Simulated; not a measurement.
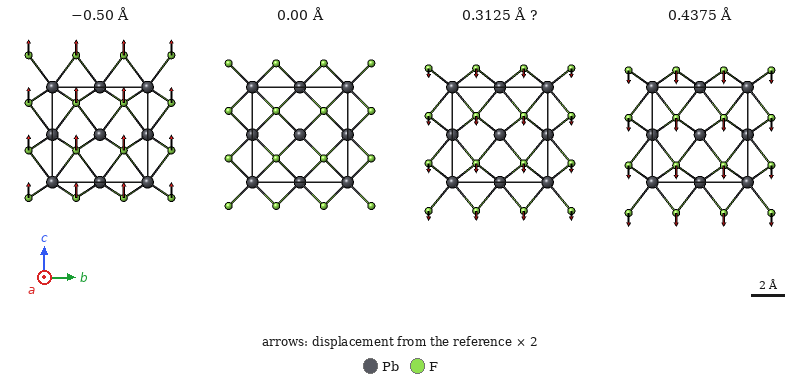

A crystal of PbF₂ (Fm-3m): the whole F sublattice is shifted rigidly, towards the nearest copy of atom 3 (F) at 2.970 Å, all else fixed. A ball-and-stick model of the conventional cell (4 times the calculation's cell), seen along the a axis. Red arrows: displacements from the reference. Lengths and directions refer to the drawn axes.

Theory: DFT r2SCAN, scalar-relativistic, plane waves, PAW. (plane-wave cutoff 500 eV; k-point mesh 8 × 8 × 8; occupations gaussian; smearing width 0.05 eV; no spin polarisation). Energies (free energies at the smearing named) are counted from the cell as listed in its source, which wasn't relaxed.

```csv
displacement (Å),energy change (meV/cell)
−0.5000,240.8
−0.2500,43.4
0.0000,0.0
0.0625,2.3
0.1250,9.6
0.1875,22.8
0.3125,?
0.3750,115.0
0.4375,170.1
```

**Estimate the missing energy from the other rows, and compare with the calculation.**

A straight line between the two neighbours gives 84.3 meV/cell. A cubic through the four nearest rows (0.1250, 0.1875, 0.3750, 0.4375) gives, with Lagrange weights, (−0.2000)(9.6) + (0.5000)(22.8) + (1.0000)(115.0) + (−0.3000)(170.1) = 73.5 meV/cell. The calculation gives 73.4 meV/cell, so the cubic is 0.1 meV/cell too high and the straight line 10.9 meV/cell too high, as the curve bends upwards here.

The whole profile:

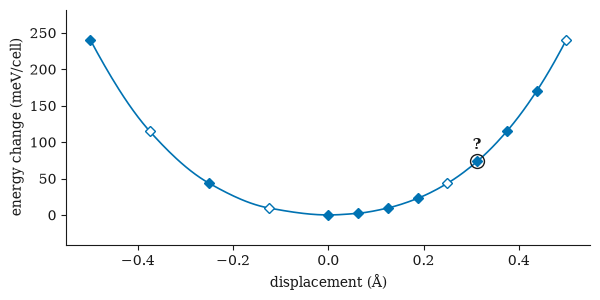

Timing: 8 of the runs behind this (r2SCAN single point; inputs of 3 atoms) took 4.9 to 7.8 s of wall time each (median 5.9 s), on one thread of Arm Neoverse V1 or virtual AMD Turin (Zen 5). Launch command: `dft run input.yaml --threads 1 --pin off --max-ram 2560MiB --backend cpu --events-out ev --progress --plain --runs-dir out`. The hosts were shared, and the program was a development build.
